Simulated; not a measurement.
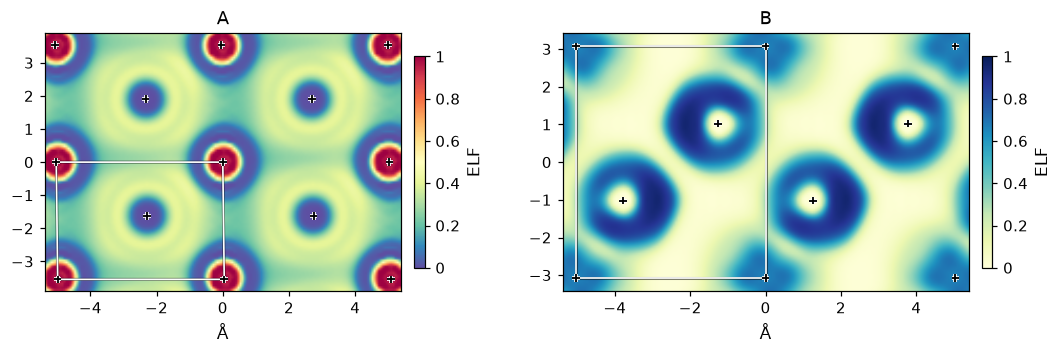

The electron localisation function of 2 systems, each on a plane through atoms (crosses mark nuclei in the plane).

Theory: DFT PBEsol, scalar-relativistic, plane waves, PAW.

System 1: LiPb, the (010) plane of the conventional cell. Space group Cm; changed on purpose from its base cell (all Pb atoms moved -0.250 Å, as atom 2 towards its neighbour atom 1 (Li) at 3.058 A); not relaxed (largest force 0.4 eV/Å); computed without spin polarisation.

System 2: PtS2, the (110) plane of the conventional cell. Space group P-3m1; not relaxed (largest force 0.6 eV/Å); computed pressure about −3 GPa in this cell.

```
CELL_PARAMETERS angstrom
3.54320 0.00000 0.00000
-1.77160 3.06850 0.00000
0.00000 0.00000 5.03880
ATOMIC_POSITIONS crystal
Pt 0.00000 0.00000 0.00000
S 0.33333 0.66667 0.25000
S 0.66667 0.33333 0.75000
```

**Which map belongs to which system?**

Panel A is system 1, LiPb: the plane holds Li and Pb. Li–Pb (2.81 Å): the ELF is about 0.45 at the midpoint. Panel B is system 2, PtS2: the plane holds Pt and S. Pt–S (2.40 Å): the ELF peaks at about 0.90 in the valence shell of S, 0.8 Å from its nucleus, and is about 0.45 at the midpoint.

Timing: of two timed runs behind this (PBEsol single point; inputs of 2 to 3 atoms), the shorter needed 9.3 s of wall time and the longer 40 s, on one thread of Arm Neoverse V1. Launch command: `dft run input.yaml --threads 1 --pin off --max-ram 2560MiB --backend cpu --events-out ev --progress --plain --runs-dir out`. The hosts were shared, so the times are rough. The program was a development build.
